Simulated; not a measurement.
Structure data:

```
CELL_PARAMETERS angstrom
6.79497 0.00000 0.00000
0.00000 4.00314 0.00000
0.00000 0.00000 4.85946
ATOMIC_POSITIONS crystal
Al 0.00000 0.00000 0.00000
Al 0.66667 0.00000 0.35222
Al 0.33333 0.00000 0.64778
Ni 0.66667 0.00000 0.85443
Ni 0.33333 0.00000 0.14557
Al 0.50000 0.50000 0.00000
Al 0.16667 0.50000 0.35222
Al 0.83333 0.50000 0.64778
Ni 0.16667 0.50000 0.85443
Ni 0.83333 0.50000 0.14557
```

Q: Work out the structure from the coordinates.

A: Chemical formula Al3Ni2. The symmetry is that of C2/m (No. 12), on a base-centred monoclinic lattice. It has 10 atoms to the cell (6 Al, 4 Ni).

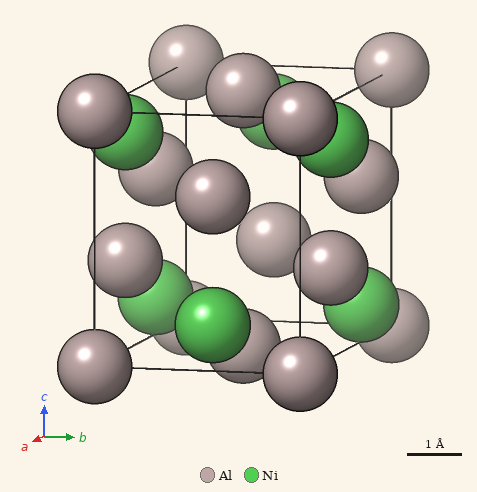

The crystal in a spheres-only representation, seen slightly off an axis. Lines trace the edges of the conventional unit cell. Colours: aluminium light grey, nickel green.

The cell started as a structure listed in the Materials Project. The cell was then strained or its atoms displaced on purpose. It went into a calculation with the program.

Run time: the PBEsol single point behind this (5 atoms in its input) took 35 s of wall time on one thread of Arm Neoverse V2, with a peak memory of 0.72 GiB. The host was shared, and the program was a development build.
